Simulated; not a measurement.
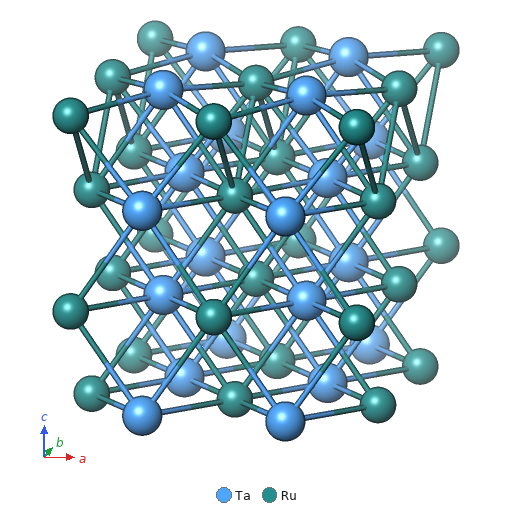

System: CO on a slab of content TaRu. The picture shows the clean slab (repeated in the plane, vacuum cut away).

Structure:
```
CELL_PARAMETERS angstrom
3.13980 0.00000 0.00000
0.00000 4.44040 0.00000
0.00000 0.00000 23.66050
ATOMIC_POSITIONS crystal
Ta 0.50000 0.00000 0.35925
Ru 0.00000 0.50000 0.35925
Ta 0.50000 0.50000 0.45308
Ru 0.00000 0.00000 0.45308
Ta 0.50000 0.00000 0.54876
Ru 0.00000 0.50000 0.54773
Ta 0.50000 0.50000 0.64273
Ru 0.00000 0.00000 0.63395
```

One of the inputs:
```
crystal:
  lattice:
    - [3.1398067976, 0.0, 0.0]
    - [0.0, 4.4403573564, 0.0]
    - [0.0, 0.0, 26.8105360345]
  atoms:
    - { symbol: Ta, position: [0.5, 0.0, 0.3170395396] }
    - { symbol: Ru, position: [0.0, 0.5, 0.3170395396] }
    - { symbol: Ta, position: [0.5, 0.5, 0.3998494721] }
    - { symbol: Ru, position: [0.0, 0.0, 0.3998494721] }
    - { symbol: Ta, position: [0.5, 0.0, 0.4842873723] }
    - { symbol: Ru, position: [0.0, 0.5, 0.4833768077] }
    - { symbol: Ta, position: [0.5, 0.5, 0.5672183977] }
    - { symbol: Ru, position: [0.0, 0.0, 0.5594640156] }
    - { symbol: C, position: [0.5, 0.8333333333, 0.6433078872] }
    - { symbol: O, position: [0.5, 0.8333333333, 0.686201472] }
basis:
  ecutwfc: 420
kpoints:
  mp_grid: { grid: [9, 7, 1] }
hamiltonian:
  xc: pbesol
scf:
  occupations: { method: gaussian, width: 0.1 }
output:
  forces: true
  eigenvalues: true
  write_density: true
  write_potential: true
  elf: true
  volumetric_format: npy
relax:
  adjacent_minimum: "off"
  f_tol: 0.03
  max_steps: 70
  constraints: [{ sites: [0, 1, 2, 3] }]
efield:
  axis: 3
  dipole_correction: true
  ramp_width: 0.04
```

Run as:
```bash
dft run input.yaml --threads 2 --pin off --max-ram 5120MiB --backend cpu --events-out ev --progress --plain --runs-dir out
```

Method: adsorption at several starting sites on a slab cut from the named crystal, one adsorbate a surface cell, the lower planes held, the adsorption energy counts from the clean slab and the free, spin-polarised adsorbate, negative where bound, plane waves with PAW datasets, Γ-centred k mesh. Level: PBEsol, no spin polarisation.

crystal formula TaRu; crystal space group number 221; Miller index h 1; Miller index k 1; Miller index l 0; top plane TaRu; bottom plane TaRu; planes 4; surface cell (1, 1); slab thickness as cut 6.66 Å; vacuum 17 Å; surface area 13.94 Å²; wave cutoff 420 eV; k mesh 9×7×1; occupations Gaussian; smearing width 0.1 eV; boundary dipole corrected; adsorbate CO.

Sites are named by a rule of distances and placed in fractions of the cell vectors a and b; the slab's top layers relax too; key: 1 = top site at (0.50, 0.50); 2 = hollow site at (0.50, 0.83); 3 = bridge site at (0.25, 0.75).

Predict the adsorption energy of each starting site.

The adsorbate slid sideways from no. 2 (by 0.5 Å) and no. 3 (by 0.8 Å). Among these starts the lowest are no. 2 and no. 3, which are equal within what the calculation resolves; no. 1 is 0.034 eV higher.

```tsv
starting site	adsorption energy (eV)	height over highest slab atom (Å)	lateral move (Å)	dipole change (e Å)
no. 1	-1.815	2.123	0.00	-0.070
no. 2	-1.849	1.913	0.54	-0.087
no. 3	-1.849	1.919	0.81	-0.086
```

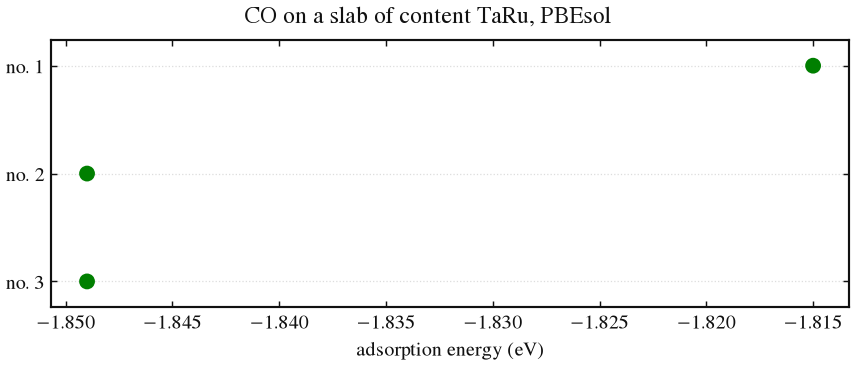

Limits of the calculation: no spin polarisation, a magnetic state may lie lower; xc potential rough in thin density.

Time and hardware: 4 timed runs behind this (PBEsol relaxation; inputs of 8 to 10 atoms) took 2.2 to 9.4 min of wall time each, on 2 threads of Arm Neoverse V2 or Intel Xeon Platinum 8259CL (Skylake/Cascade Lake). The hosts were shared, so the times are rough. The program was a development build.
